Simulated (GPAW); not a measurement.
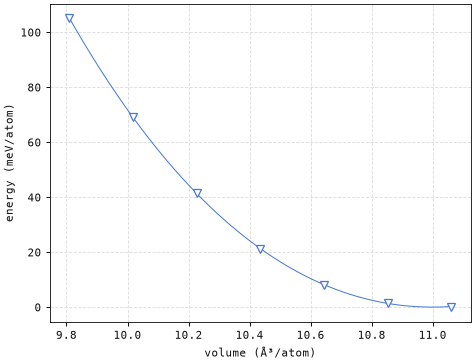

The plot gives the computed energy against volume for TiO₂, space group P4_2/mnm (No. 136).

Starting cell:
```xyz
6
Lattice="4.5998 0.0000 0.0000 0.0000 4.5998 0.0000 0.0000 0.0000 2.9592" Properties=species:S:1:pos:R:3 pbc="T T T"
Ti    0.0000    0.0000    1.4796
Ti    2.2999    2.2999    0.0000
O     1.3998    1.3998    1.4796
O     3.2000    3.2000    1.4796
O     0.9001    3.6997    0.0000
O     3.6997    0.9001    0.0000
```

Method: PAW DFT in plane waves, on a grid or in atomic orbitals, no spin polarisation; energies at scaled volumes of the given cell, shape and fractions fixed, counted from the fit's minimum, third-order Birch-Murnaghan fit (GPAW 26.7.0). Level: vdW-DF.

- k mesh: 4×4×6
- occupations: Fermi–Dirac
- smearing width: 0.05 eV
- potentials: GPAW PAW data sets (gpaw data 1.2.1)
- wave cutoff: 800 eV
- program settings: basis pw

This calculation gives: equilibrium volume 11.00 Å³/atom and bulk modulus 216 GPa.

Now the level changes from vdW-DF to BEEF-vdW. Predict the effect.

The equilibrium volume falls from 11.00 to 10.75 Å³/atom (−2.3 %) and the bulk modulus hardly changes (216 and 219 GPa).

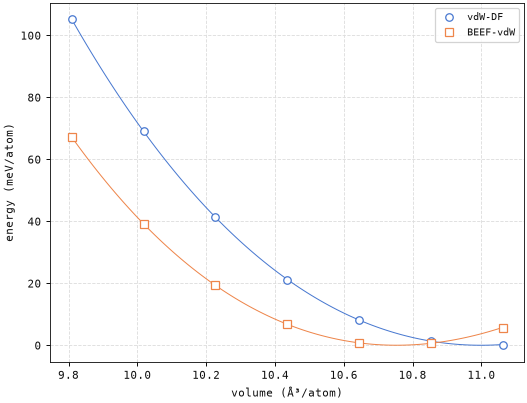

The two results together.

For both, limits of the calculation: coarse k mesh; the atomic fractions, and in a volume scan the shape, are frozen while scaling, which makes layered, chain and framework solids too stiff.

V0 and the bulk modulus come from third-order Birch–Murnaghan fits.

Wall-clock times with 6 atoms in the input: BEEF-vdW equation of state, 4.8 min on one thread of Intel Xeon 6975P-C (Granite Rapids); vdW-DF equation of state, 7 min on one thread of Intel Xeon Platinum 8488C (Sapphire Rapids). The times give a sense of scale, and aren't a controlled comparison. The hosts were shared with other jobs.
